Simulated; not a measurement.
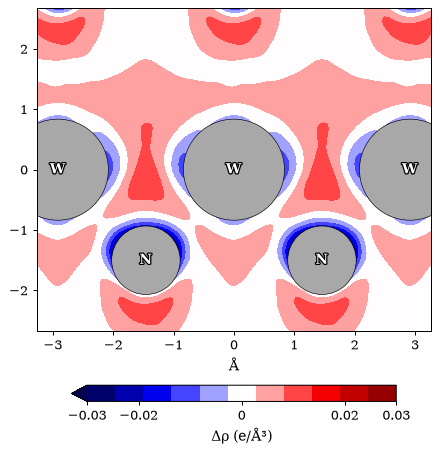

WN₂. Difference of the valence pseudo-densities of two functionals at the same geometry, on the (011̄) plane of the calculation cell: one of BLYP and PBE less the other.

Both computed with an electronic-structure code (plane waves, PAW), on the same k-point mesh. Grey discs cover the atomic cores.

```cif
data_structure
_symmetry_space_group_name_H-M 'P 1'
_symmetry_Int_Tables_number 1
_cell_length_a 2.9164
_cell_length_b 2.9164
_cell_length_c 3.9011
_cell_angle_alpha 90.000
_cell_angle_beta 90.000
_cell_angle_gamma 120.000
_cell_volume 28.74
loop_
_atom_site_label
_atom_site_type_symbol
_atom_site_fract_x
_atom_site_fract_y
_atom_site_fract_z
_atom_site_occupancy
W1 W 0.66667 0.33333 0.50000 1
N1 N 0.00000 0.00000 0.18175 1
N2 N 0.00000 0.00000 0.81825 1
```

### Which was subtracted from which, and what does the map show?

It is PBE less BLYP. Against BLYP, PBE gives more density in the space between the atoms (+0.002 e/Å³ on average) and a change of +0.011 e/Å³ at the midpoint of W–W.

Wall-clock times with 3 atoms in the input: BLYP band structure, 3.9 s; PBE band structure, 4 s. They ran on 2 threads of Intel Xeon at 2.7 GHz. Each time covers all that its run computed. The hosts were shared, so the times are rough. The program was a development build.
